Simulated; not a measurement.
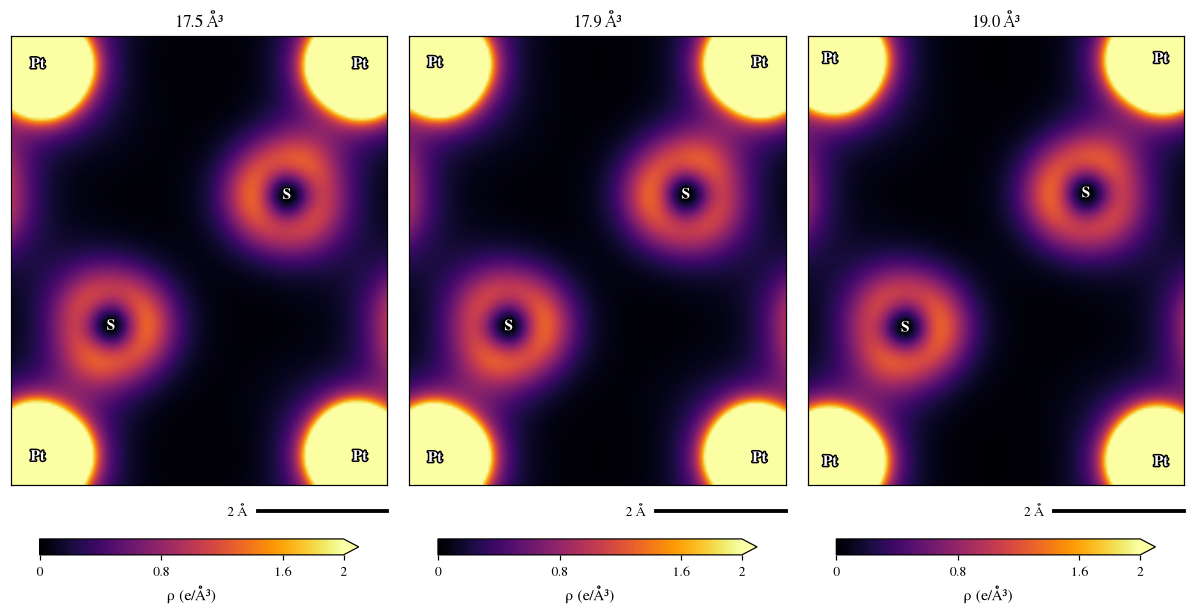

PtS2. The valence pseudo-density of cells scaled evenly to different volumes (given per atom above each panel), on the (110) plane of each (indices in the axes of the cell below), at one length scale and on one colour scale.

Computed with Kohn-Sham DFT of a periodic cell, PBE, built-in PAW.

The largest cell:

```cif
data_structure
_symmetry_space_group_name_H-M 'P 1'
_symmetry_Int_Tables_number 1
_cell_length_a 3.5898
_cell_length_b 3.5898
_cell_length_c 5.1051
_cell_angle_alpha 90.000
_cell_angle_beta 90.000
_cell_angle_gamma 120.000
_cell_volume 56.97
loop_
_atom_site_label
_atom_site_type_symbol
_atom_site_fract_x
_atom_site_fract_y
_atom_site_fract_z
_atom_site_occupancy
Pt1 Pt 0.00000 0.00000 0.00000 1
S1 S 0.66667 0.33333 0.77300 1
S2 S 0.33333 0.66667 0.22700 1
```

| volume (Å³/atom) | Pt–S contact in the plane (Å) | ρ at its midpoint (e/Å³) | pressure (GPa) | gap on the mesh (eV) | 
| --- | --- | --- | --- | --- |
| 17.53 | 2.312 | 0.776 | 19.5 | 1.06 | 
| 17.90 | 2.328 | 0.754 | 15.3 | 1.04 | 
| 18.63 | 2.359 | ? | ? | ? | 
| 18.99 | 2.375 | 0.690 | 5.2 | 0.97 | 

Question: Estimate the missing row, and compare with the calculation.

Answer: Over the known rows ln ρ falls by 1.87 per Å of Pt–S distance (a least-squares line), which gives 0.711 e/Å³ at 2.359 Å; the calculation gives 0.710 e/Å³. For the pressure, a straight line in volume between the neighbouring rows gives 8.5 GPa; the calculation gives 8.2, lower because pressure rises ever faster on compression. For the gap on the mesh, a straight line in volume between the neighbouring rows gives 0.99 eV; the calculation gives 1.00.

Cost: 4 timed runs behind this (PBE single point; inputs of 3 atoms) took 2.2 to 2.9 s of wall time each, on 2 threads of Intel Xeon at 2.7 GHz. Launch command: `dft run input.yaml --threads 2 --pin off --max-ram 5632MiB --backend cpu --events-out ev --progress --plain --runs-dir out`. The hosts were shared, so the times are rough. The program was a development build.
